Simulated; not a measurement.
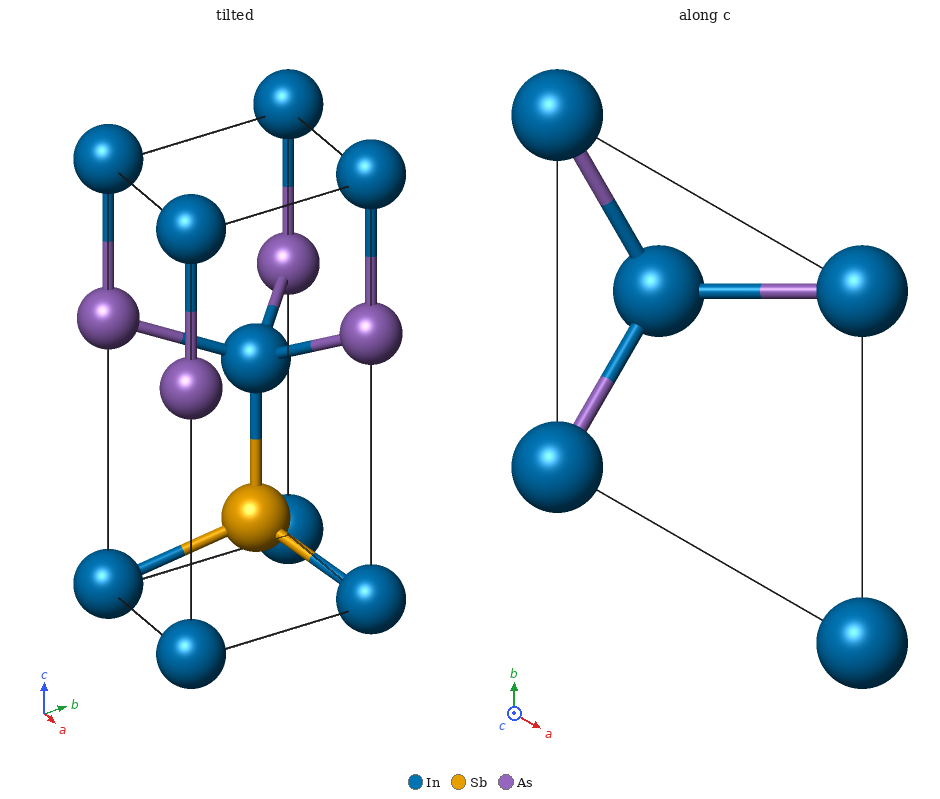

We look at a ball-and-stick model of the crystal slightly off an axis and along the c axis. The parallelepiped is the conventional unit cell.

Treated as bonds: As–In up to 3.39 Å, In–Sb up to 3.50 Å (cut-off distances).

### Which compound is drawn?

In2SbAs. The cell holds 2 In, 1 Sb, 1 As, counting shared atoms by their share.

### Give the crystal system and centring.

Primitive hexagonal lattice; the crystal system is trigonal.

### Determine the space group.

P3m1 (No. 156), with In on 1b, In on 1a, Sb on 1b and As on 1a.

### How many neighbours does Sb have, and of what kind?

Each Sb has four In in a tetrahedral arrangement.

### How do the bonded atoms link up through the crystal?

The bonds build a three-dimensional framework.

The structure was taken from a structure listed in the Materials Project, with elements exchanged, so it need not be a known form of the compound. Earlier steps of the study may have refined or changed the cell and positions. It was set up as input for a calculation with the program.

The run behind this (16 atoms in its input, one SCF iteration) was stopped at its time limit after 57 s of wall time on 2 threads of AMD EPYC 7R43 (Zen 3), with a peak memory of 3.2 GiB. The host was shared, and the program was a development build.
